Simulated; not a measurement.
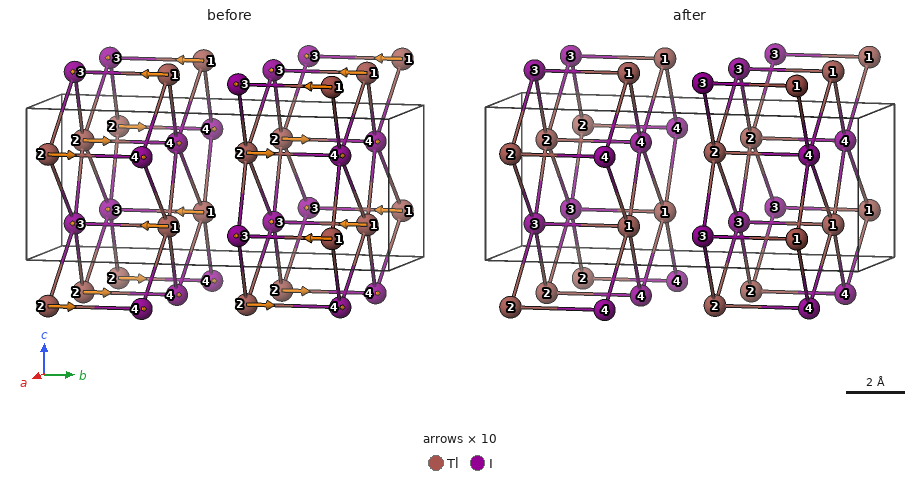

The structure of a crystal of TlI (built on the TlI-type type) (coarse preliminary run) before (left) and after (right) a relaxation, at one scale. The orange arrows give the displacements (the part carried along by the change of the cell is left out), 10 times their true length.

A ball-and-stick model of the conventional cell (2 times the calculation's cell), seen slightly off an axis. Lengths and directions refer to the drawn axes.

Computed with an electronic-structure code, DFT PBE, scalar-relativistic, plane waves, PAW.

The input:
```yaml
crystal:
  lattice:
    - [2.2986113516, -6.4814619517, 0.0]
    - [2.2986113516, 6.4814619517, 0.0]
    - [0.0, 0.0, 5.2684453109]
  atoms:
    - { symbol: Tl, position: [0.608, 0.392, 0.25] }
    - { symbol: Tl, position: [0.392, 0.608, 0.75] }
    - { symbol: I, position: [0.8667, 0.1333, 0.25] }
    - { symbol: I, position: [0.1333, 0.8667, 0.75] }
basis:
  ecutwfc: 420
  ecutrho_ratio: 4
kpoints:
  mp_grid: { grid: [6, 6, 4] }
hamiltonian:
  xc: pbe
scf:
  occupations: { method: gaussian, width: 0.05 }
output:
  forces: true
  stress: true
  eigenvalues: true
relax:
  f_tol: 0.03
  max_steps: 60
  cell: { stress_tol: 0.3 }
```

Launched with:
```bash
dft run input.yaml --threads 4 --pin off --max-ram 7168MiB --backend cpu --events-out ev --progress --plain --runs-dir out
```

Q: What changed between the two?

A: Over 3 accepted moves (4 points after the start) the energy falls by 34.0 meV per cell of the calculation. The largest force component goes from 0.02 to 0.012 eV/Å. The pressure goes from 0.95 to 0.07 GPa. The SCF was repeated once at an unchanged geometry on a basis and grid sized afresh for the cell, which shifted the energy by 1.4 meV per cell of the calculation at most. The largest moves relative to the cell, 0.10 Å, are those of Tl1 and Tl2. Tl1 goes along −b. By element the largest moves are Tl 0.10 Å, I 0.02 Å. The drawn cell changes as follows: a 4.597 → 4.728 Å (+2.8 %), b 12.963 → 13.343 Å (+2.9 %), c 5.268 → 5.321 Å (+1.0 %); the volume changes by +6.9 %. Among the contacts that change: Tl1–I4 3.511 → 3.566 Å, Tl1–I3 3.354 → 3.367 Å. The space group stays Cmcm (No. 63).

Limits of the set-up: layers or molecules are held without a dispersion correction, so any spacing between them is unreliable.

The PBE cell relaxation behind this (4 atoms in its input) took 15 s on 4 threads of Intel Xeon Platinum 8259CL (Skylake/Cascade Lake), with a peak memory of 0.69 GiB. The host was shared, and the program was a development build.
